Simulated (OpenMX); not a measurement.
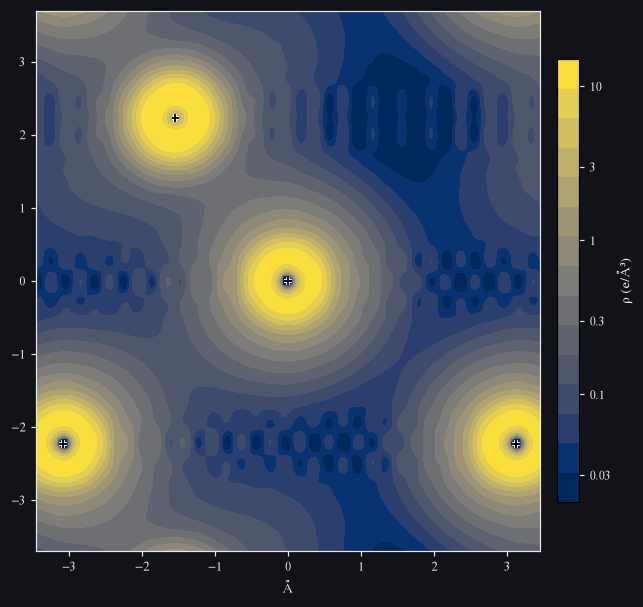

The valence pseudo-density on a plane through atoms (crosses mark nuclei in the plane).

Computed with Kohn-Sham DFT of a periodic cell, LDA, OpenMX 2013 LDA set in OpenMX 3.8.5.

Candidates:
A. CrTe2, a = 3.86 Å, b = 3.86 Å, c = 6.20 Å, α = 90.00°, β = 90.00°, γ = 120.00°. Space group P-3m1; a cell that goes back to a database of computed crystals (as listed there, or changed since), not necessarily the ambient phase; computed pressure about −5 GPa in this cell; spin-polarised.
B. ZrO2, a = 3.60 Å, b = 3.60 Å, c = 5.18 Å, α = 90.00°, β = 90.00°, γ = 90.00°. Space group P4₂/nmc.

Question: Which candidate gave the map?

Answer: Candidate A: CrTe2 on the (110) plane of the conventional cell, which holds Te and Cr. Cr–Te (2.71 Å): the density is about 0.36 e/Å³ at the midpoint.

Timing: of two timed runs behind this (LDA band structure; inputs of 3 to 6 atoms), the shorter needed 3.6 min of wall time and the longer 5.9 min, on one thread of Arm Neoverse V1 or Arm Neoverse V2. The hosts were shared, so the times are rough.
